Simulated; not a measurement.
**Ti₁₆H₂O: geometry relaxation (part 3 of 3)**

The same run, continued: Ti₁₆H₂O (slab, 19 atoms in the cell); DFT PBE+D3(BJ), scalar-relativistic, plane waves, PAW, no spin polarisation; cutoff 420 eV, 4×4×1 k-mesh, Gaussian smearing of 0.1 eV. The structure derives from an entry of the Crystallography Open Database. The input holds or restrains some coordinates. It belongs to a series of runs on one base structure; here: 1 H2O a cell, donor, over a top Ti site.

Geometry of the input (Å; fractional positions):
```
5.7103  0.0000  0.0000
0.0000  5.7103  0.0000
0.0000  0.0000  24.6629
Ti 0.2500  0.2500  0.3244
Ti 0.2500  0.7500  0.3244
Ti 0.7500  0.2500  0.3244
Ti 0.7500  0.7500  0.3244
Ti 0.5000  0.5000  0.4062
Ti 0.5000  0.0000  0.4062
Ti 0.0000  0.5000  0.4062
Ti 0.0000  0.0000  0.4062
Ti 0.7500  0.7500  0.4923
Ti 0.7500  0.2500  0.4923
Ti 0.2500  0.7500  0.4923
Ti 0.2500  0.2500  0.4923
Ti 0.0000  0.0000  0.5697
Ti 0.0000  0.5000  0.5697
Ti 0.5000  0.0000  0.5697
Ti 0.5000  0.5000  0.5697
O  0.0000  0.0000  0.6938
H  -0.1139  0.0763  0.7184
H  0.1139  -0.0763  0.7184
```

### Trajectory as extended XYZ, continued
```
19
Lattice="5.7103 0.0000 0.0000 0.0000 5.7103 0.0000 0.0000 0.0000 24.6629" Properties=species:S:1:pos:R:3:forces:R:3 step=5 energy=-40594.02963
Ti    1.4276    1.4276    8.0000   -0.0029  -0.0044   0.4894
Ti    1.4276    4.2827    8.0000   -0.0005   0.0021   0.5188
Ti    4.2827    1.4276    8.0000    0.0005  -0.0021   0.5188
Ti    4.2827    4.2827    8.0000    0.0029   0.0044   0.4894
Ti    2.8551    2.8551   10.0189    0.0000   0.0000  -0.3653
Ti    2.8551    0.0000   10.0189    0.0000   0.0000  -0.4633
Ti    0.0000    2.8551   10.0189    0.0000   0.0000  -0.4892
Ti    0.0000    0.0000   10.0189    0.0000   0.0000  -0.4480
Ti    4.2837    4.2808   12.1556   -0.0351  -0.0299  -0.0726
Ti    4.2887    1.4252   12.1582   -0.0330   0.0297  -0.0752
Ti    1.4216    4.2851   12.1582    0.0330  -0.0297  -0.0752
Ti    1.4266    1.4295   12.1556    0.0351   0.0299  -0.0726
Ti    0.0000    0.0000   14.1692    0.0000   0.0000   0.1530
Ti    0.0000    2.8551   14.0458    0.0000   0.0000   0.0176
Ti    2.8551    0.0000   14.0288    0.0000   0.0000  -0.0018
Ti    2.8551    2.8551   14.0493    0.0000   0.0000  -0.0173
O     0.0000    0.0000   16.3728    0.0000   0.0000   0.1693
H    -0.6553    0.4389   16.9460   -0.1384   0.0865  -0.1433
H     0.6553   -0.4389   16.9460    0.1384  -0.0865  -0.1433
19
Lattice="5.7103 0.0000 0.0000 0.0000 5.7103 0.0000 0.0000 0.0000 24.6629" Properties=species:S:1:pos:R:3:forces:R:3 step=6 energy=-40594.03808
Ti    1.4276    1.4276    8.0000   -0.0044  -0.0066   0.4686
Ti    1.4276    4.2827    8.0000   -0.0018   0.0042   0.4962
Ti    4.2827    1.4276    8.0000    0.0018  -0.0042   0.4962
Ti    4.2827    4.2827    8.0000    0.0044   0.0066   0.4686
Ti    2.8551    2.8551   10.0189    0.0000   0.0000  -0.4301
Ti    2.8551    0.0000   10.0189    0.0000   0.0000  -0.5084
Ti    0.0000    2.8551   10.0189    0.0000   0.0000  -0.5514
Ti    0.0000    0.0000   10.0189    0.0000   0.0000  -0.5090
Ti    4.2811    4.2767   12.1194   -0.0067  -0.0010   0.0252
Ti    4.2863    1.4294   12.1220   -0.0070   0.0029   0.0220
Ti    1.4240    4.2809   12.1220    0.0070  -0.0029   0.0220
Ti    1.4292    1.4336   12.1194    0.0067   0.0010   0.0252
Ti    0.0000    0.0000   14.1531    0.0000   0.0000   0.0260
Ti    0.0000    2.8551   14.0207    0.0000   0.0000  -0.0124
Ti    2.8551    0.0000   13.9915    0.0000   0.0000  -0.0083
Ti    2.8551    2.8551   14.0175    0.0000   0.0000   0.0090
O     0.0000    0.0000   16.3312    0.0000   0.0000  -0.6124
H    -0.7011    0.4041   16.8615   -0.1895   0.1012   0.2855
H     0.7011   -0.4041   16.8615    0.1895  -0.1012   0.2855
19
Lattice="5.7103 0.0000 0.0000 0.0000 5.7103 0.0000 0.0000 0.0000 24.6629" Properties=species:S:1:pos:R:3:forces:R:3 step=7 energy=-40594.04428
Ti    1.4276    1.4276    8.0000   -0.0051  -0.0076   0.4753
Ti    1.4276    4.2827    8.0000   -0.0026   0.0054   0.5000
Ti    4.2827    1.4276    8.0000    0.0026  -0.0054   0.5000
Ti    4.2827    4.2827    8.0000    0.0051   0.0076   0.4753
Ti    2.8551    2.8551   10.0189    0.0000   0.0000  -0.4189
Ti    2.8551    0.0000   10.0189    0.0000   0.0000  -0.4922
Ti    0.0000    2.8551   10.0189    0.0000   0.0000  -0.5398
Ti    0.0000    0.0000   10.0189    0.0000   0.0000  -0.4897
Ti    4.2801    4.2757   12.1276    0.0008   0.0051   0.0002
Ti    4.2847    1.4313   12.1295    0.0007  -0.0034   0.0006
Ti    1.4255    4.2790   12.1295   -0.0007   0.0034   0.0006
Ti    1.4301    1.4345   12.1276   -0.0008  -0.0051   0.0002
Ti    0.0000    0.0000   14.1542    0.0000   0.0000  -0.0161
Ti    0.0000    2.8551   14.0289    0.0000   0.0000  -0.0022
Ti    2.8551    0.0000   13.9960    0.0000   0.0000  -0.0089
Ti    2.8551    2.8551   14.0274    0.0000   0.0000   0.0027
O     0.0000    0.0000   16.3211    0.0000   0.0000   0.0057
H    -0.7260    0.3491   16.8710   -0.0205   0.0012   0.0045
H     0.7260   -0.3491   16.8710    0.0205  -0.0012   0.0045
19
Lattice="5.7103 0.0000 0.0000 0.0000 5.7103 0.0000 0.0000 0.0000 24.6629" Properties=species:S:1:pos:R:3:forces:R:3 step=8 energy=-40594.04430
Ti    1.4276    1.4276    8.0000   -0.0052  -0.0076   0.4750
Ti    1.4276    4.2827    8.0000   -0.0027   0.0054   0.4997
Ti    4.2827    1.4276    8.0000    0.0027  -0.0054   0.4997
Ti    4.2827    4.2827    8.0000    0.0052   0.0076   0.4750
Ti    2.8551    2.8551   10.0189    0.0000   0.0000  -0.4177
Ti    2.8551    0.0000   10.0189    0.0000   0.0000  -0.4909
Ti    0.0000    2.8551   10.0189    0.0000   0.0000  -0.5385
Ti    0.0000    0.0000   10.0189    0.0000   0.0000  -0.4882
Ti    4.2801    4.2757   12.1276    0.0021   0.0046  -0.0018
Ti    4.2847    1.4313   12.1295    0.0019  -0.0029  -0.0014
Ti    1.4255    4.2790   12.1295   -0.0019   0.0029  -0.0014
Ti    1.4301    1.4345   12.1276   -0.0021  -0.0046  -0.0018
Ti    0.0000    0.0000   14.1542    0.0000   0.0000  -0.0157
Ti    0.0000    2.8551   14.0289    0.0000   0.0000  -0.0018
Ti    2.8551    0.0000   13.9960    0.0000   0.0000  -0.0082
Ti    2.8551    2.8551   14.0274    0.0000   0.0000   0.0034
O     0.0000    0.0000   16.3211    0.0000   0.0000   0.0075
H    -0.7260    0.3491   16.8710   -0.0199   0.0006   0.0038
H     0.7260   -0.3491   16.8710    0.0199  -0.0006   0.0038
19
Lattice="5.7103 0.0000 0.0000 0.0000 5.7103 0.0000 0.0000 0.0000 24.6629" Properties=species:S:1:pos:R:3:forces:R:3 step=9 energy=-40594.03848 accepted=F
Ti    1.4276    1.4276    8.0000   -0.0046  -0.0079   0.4785
Ti    1.4276    4.2827    8.0000   -0.0029   0.0063   0.4952
Ti    4.2827    1.4276    8.0000    0.0029  -0.0063   0.4952
Ti    4.2827    4.2827    8.0000    0.0046   0.0079   0.4785
Ti    2.8551    2.8551   10.0189    0.0000   0.0000  -0.4174
Ti    2.8551    0.0000   10.0189    0.0000   0.0000  -0.4912
Ti    0.0000    2.8551   10.0189    0.0000   0.0000  -0.5429
Ti    0.0000    0.0000   10.0189    0.0000   0.0000  -0.4858
Ti    4.2799    4.2755   12.1273    0.0111   0.0125  -0.0017
Ti    4.2841    1.4324   12.1289    0.0085  -0.0090  -0.0032
Ti    1.4262    4.2779   12.1289   -0.0085   0.0090  -0.0032
Ti    1.4304    1.4347   12.1273   -0.0111  -0.0125  -0.0017
Ti    0.0000    0.0000   14.1532    0.0000   0.0000   0.0068
Ti    0.0000    2.8551   14.0300    0.0000   0.0000   0.0251
Ti    2.8551    0.0000   13.9926    0.0000   0.0000  -0.0143
Ti    2.8551    2.8551   14.0285    0.0000   0.0000   0.0111
O     0.0000    0.0000   16.3228    0.0000   0.0000   0.5595
H    -0.7875    0.2255   16.8779    0.4673  -0.1419  -0.2943
H     0.7875   -0.2255   16.8779   -0.4673   0.1419  -0.2943
19
Lattice="5.7103 0.0000 0.0000 0.0000 5.7103 0.0000 0.0000 0.0000 24.6629" Properties=species:S:1:pos:R:3:forces:R:3 step=10 energy=-40594.04507
Ti    1.4276    1.4276    8.0000   -0.0044  -0.0072   0.4759
Ti    1.4276    4.2827    8.0000   -0.0023   0.0054   0.4968
Ti    4.2827    1.4276    8.0000    0.0023  -0.0054   0.4968
Ti    4.2827    4.2827    8.0000    0.0044   0.0072   0.4759
Ti    2.8551    2.8551   10.0189    0.0000   0.0000  -0.4199
Ti    2.8551    0.0000   10.0189    0.0000   0.0000  -0.4912
Ti    0.0000    2.8551   10.0189    0.0000   0.0000  -0.5457
Ti    0.0000    0.0000   10.0189    0.0000   0.0000  -0.4880
Ti    4.2807    4.2761   12.1264    0.0024   0.0025  -0.0001
Ti    4.2849    1.4318   12.1281    0.0017  -0.0010  -0.0003
Ti    1.4253    4.2784   12.1281   -0.0017   0.0010  -0.0003
Ti    1.4295    1.4342   12.1264   -0.0024  -0.0025  -0.0001
Ti    0.0000    0.0000   14.1517    0.0000   0.0000  -0.0029
Ti    0.0000    2.8551   14.0299    0.0000   0.0000   0.0047
Ti    2.8551    0.0000   13.9914    0.0000   0.0000  -0.0043
Ti    2.8551    2.8551   14.0276    0.0000   0.0000   0.0000
O     0.0000    0.0000   16.3192    0.0000   0.0000   0.1225
H    -0.7570    0.2882   16.8688    0.1067  -0.0497  -0.0599
H     0.7570   -0.2882   16.8688   -0.1067   0.0497  -0.0599
19
Lattice="5.7103 0.0000 0.0000 0.0000 5.7103 0.0000 0.0000 0.0000 24.6629" Properties=species:S:1:pos:R:3:forces:R:3 step=11 energy=-40594.04536
Ti    1.4276    1.4276    8.0000   -0.0038  -0.0073   0.4780
Ti    1.4276    4.2827    8.0000   -0.0021   0.0058   0.4940
Ti    4.2827    1.4276    8.0000    0.0021  -0.0058   0.4940
Ti    4.2827    4.2827    8.0000    0.0038   0.0073   0.4780
Ti    2.8551    2.8551   10.0189    0.0000   0.0000  -0.4171
Ti    2.8551    0.0000   10.0189    0.0000   0.0000  -0.4908
Ti    0.0000    2.8551   10.0189    0.0000   0.0000  -0.5480
Ti    0.0000    0.0000   10.0189    0.0000   0.0000  -0.4885
Ti    4.2810    4.2762   12.1261    0.0047   0.0063   0.0016
Ti    4.2850    1.4322   12.1277    0.0025  -0.0040  -0.0002
Ti    1.4252    4.2781   12.1277   -0.0025   0.0040  -0.0002
Ti    1.4292    1.4341   12.1261   -0.0047  -0.0063   0.0016
Ti    0.0000    0.0000   14.1537    0.0000   0.0000  -0.0197
Ti    0.0000    2.8551   14.0308    0.0000   0.0000   0.0141
Ti    2.8551    0.0000   13.9899    0.0000   0.0000  -0.0126
Ti    2.8551    2.8551   14.0271    0.0000   0.0000   0.0073
O     0.0000    0.0000   16.3187    0.0000   0.0000   0.2268
H    -0.7844    0.2130   16.8687    0.1998  -0.0622  -0.1098
H     0.7844   -0.2130   16.8687   -0.1998   0.0622  -0.1098
19
Lattice="5.7103 0.0000 0.0000 0.0000 5.7103 0.0000 0.0000 0.0000 24.6629" Properties=species:S:1:pos:R:3:forces:R:3 step=12 energy=-40594.04723
Ti    1.4276    1.4276    8.0000   -0.0031  -0.0071   0.4808
Ti    1.4276    4.2827    8.0000   -0.0020   0.0061   0.4914
Ti    4.2827    1.4276    8.0000    0.0020  -0.0061   0.4914
Ti    4.2827    4.2827    8.0000    0.0031   0.0071   0.4808
Ti    2.8551    2.8551   10.0189    0.0000   0.0000  -0.4227
Ti    2.8551    0.0000   10.0189    0.0000   0.0000  -0.4926
Ti    0.0000    2.8551   10.0189    0.0000   0.0000  -0.5574
Ti    0.0000    0.0000   10.0189    0.0000   0.0000  -0.4907
Ti    4.2818    4.2762   12.1249    0.0023   0.0020   0.0055
Ti    4.2853    1.4326   12.1263   -0.0008   0.0002   0.0024
Ti    1.4250    4.2777   12.1263    0.0008  -0.0002   0.0024
Ti    1.4285    1.4341   12.1249   -0.0023  -0.0020   0.0055
Ti    0.0000    0.0000   14.1490    0.0000   0.0000  -0.0021
Ti    0.0000    2.8551   14.0325    0.0000   0.0000   0.0077
Ti    2.8551    0.0000   13.9861    0.0000   0.0000  -0.0103
Ti    2.8551    2.8551   14.0272    0.0000   0.0000   0.0006
O     0.0000    0.0000   16.3149    0.0000   0.0000   0.1018
H    -0.8003    0.1357   16.8623    0.1291  -0.0270  -0.0466
H     0.8003   -0.1357   16.8623   -0.1291   0.0270  -0.0466
19
Lattice="5.7103 0.0000 0.0000 0.0000 5.7103 0.0000 0.0000 0.0000 24.6629" Properties=species:S:1:pos:R:3:forces:R:3 step=13 energy=-40594.04823
Ti    1.4276    1.4276    8.0000   -0.0027  -0.0065   0.4820
Ti    1.4276    4.2827    8.0000   -0.0019   0.0058   0.4898
Ti    4.2827    1.4276    8.0000    0.0019  -0.0058   0.4898
Ti    4.2827    4.2827    8.0000    0.0027   0.0065   0.4820
Ti    2.8551    2.8551   10.0189    0.0000   0.0000  -0.4180
Ti    2.8551    0.0000   10.0189    0.0000   0.0000  -0.4872
Ti    0.0000    2.8551   10.0189    0.0000   0.0000  -0.5558
Ti    0.0000    0.0000   10.0189    0.0000   0.0000  -0.4864
Ti    4.2832    4.2768   12.1261    0.0009  -0.0011   0.0023
Ti    4.2848    1.4330   12.1269    0.0008   0.0012   0.0013
Ti    1.4255    4.2773   12.1269   -0.0008  -0.0012   0.0013
Ti    1.4271    1.4334   12.1261   -0.0009   0.0011   0.0023
Ti    0.0000    0.0000   14.1512    0.0000   0.0000   0.0017
Ti    0.0000    2.8551   14.0344    0.0000   0.0000   0.0049
Ti    2.8551    0.0000   13.9855    0.0000   0.0000  -0.0039
Ti    2.8551    2.8551   14.0285    0.0000   0.0000  -0.0050
O     0.0000    0.0000   16.3201    0.0000   0.0000  -0.0014
H    -0.8003    0.1006   16.8695   -0.0002  -0.0042  -0.0003
H     0.8003   -0.1006   16.8695    0.0002   0.0042  -0.0003
19
Lattice="5.7103 0.0000 0.0000 0.0000 5.7103 0.0000 0.0000 0.0000 24.6629" Properties=species:S:1:pos:R:3:forces:R:3 step=14 energy=-40594.04823
Ti    1.4276    1.4276    8.0000   -0.0027  -0.0065   0.4819
Ti    1.4276    4.2827    8.0000   -0.0019   0.0058   0.4897
Ti    4.2827    1.4276    8.0000    0.0019  -0.0058   0.4897
Ti    4.2827    4.2827    8.0000    0.0027   0.0065   0.4819
Ti    2.8551    2.8551   10.0189    0.0000   0.0000  -0.4179
Ti    2.8551    0.0000   10.0189    0.0000   0.0000  -0.4869
Ti    0.0000    2.8551   10.0189    0.0000   0.0000  -0.5556
Ti    0.0000    0.0000   10.0189    0.0000   0.0000  -0.4861
Ti    4.2832    4.2768   12.1261    0.0011  -0.0013   0.0021
Ti    4.2848    1.4330   12.1269    0.0009   0.0013   0.0011
Ti    1.4255    4.2773   12.1269   -0.0009  -0.0013   0.0011
Ti    1.4271    1.4334   12.1261   -0.0011   0.0013   0.0021
Ti    0.0000    0.0000   14.1512    0.0000   0.0000   0.0017
Ti    0.0000    2.8551   14.0344    0.0000   0.0000   0.0052
Ti    2.8551    0.0000   13.9855    0.0000   0.0000  -0.0037
Ti    2.8551    2.8551   14.0285    0.0000   0.0000  -0.0049
O     0.0000    0.0000   16.3201    0.0000   0.0000  -0.0014
H    -0.8003    0.1006   16.8695   -0.0004  -0.0043  -0.0001
H     0.8003   -0.1006   16.8695    0.0004   0.0043  -0.0001
```

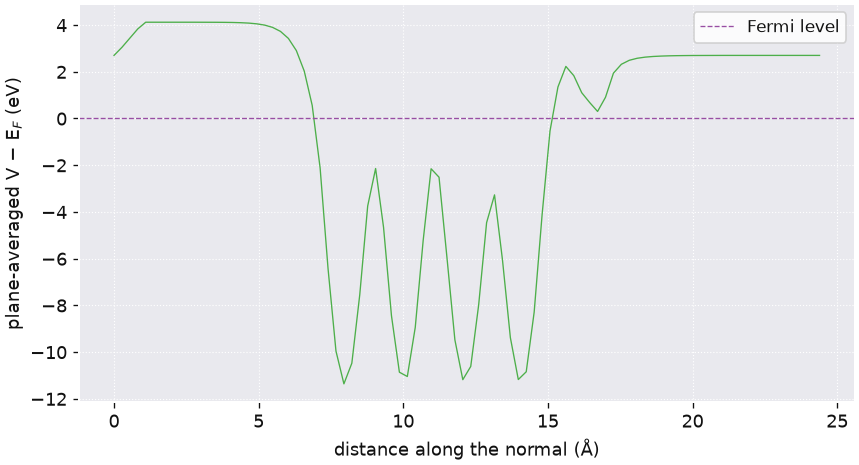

*Plane average of the electrostatic potential energy of an electron across the cell, from the Fermi level.*

The vacuum level lies 2.70 eV above the Fermi level on the upper side and 4.12 eV on the lower.

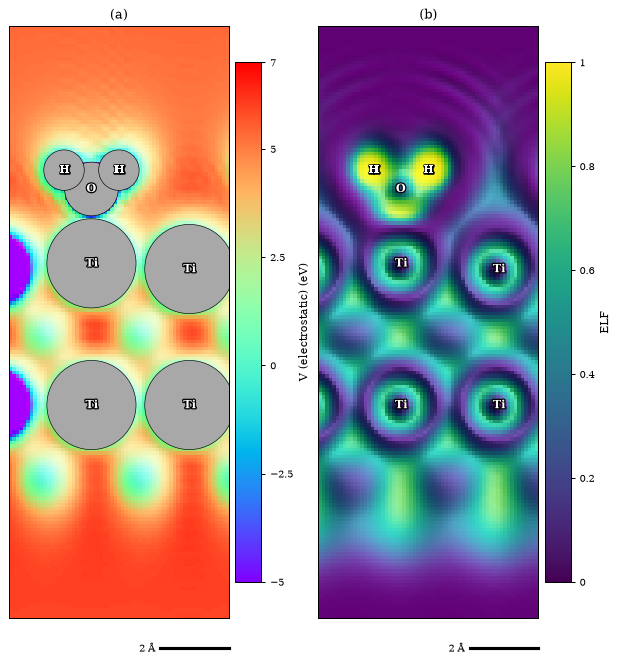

*(a) electrostatic potential (local pseudopotential plus Hartree) felt by an electron; (b) ELF on the (010) plane of the calculation cell, a cut from vacuum to vacuum. Grey discs, where drawn, cover atomic cores.*

The section cuts through Ti, O and H sites. O–H (0.98 Å): the ELF climbs to about 1 towards the hydrogen, as it does in any bond to H (a covalent bond by its length). Ti–O (2.17 Å): the ELF is about 0.10 at the midpoint; a polar contact without a shared pair, in a metal. Ti–Ti (2.86 Å): the ELF is about 0.20 at the midpoint; no shared electron pair. The strong features right at Ti lie inside the PAW spheres (semicore, d or f shells) and say nothing about bonding. The fields are those of the smooth PAW valence density.

Timing: the PBE+D3(BJ) relaxation behind this (19 atoms in its input) took 8.6 min (wall time) on 4 threads of Arm Neoverse V1, with a peak memory of 2.3 GiB. Command: `dft run input.yaml --threads 4 --pin off --max-ram 10240MiB --backend cpu --events-out ev --progress --plain --runs-dir out`. The host was shared, so the time is rough. The program was a development build.
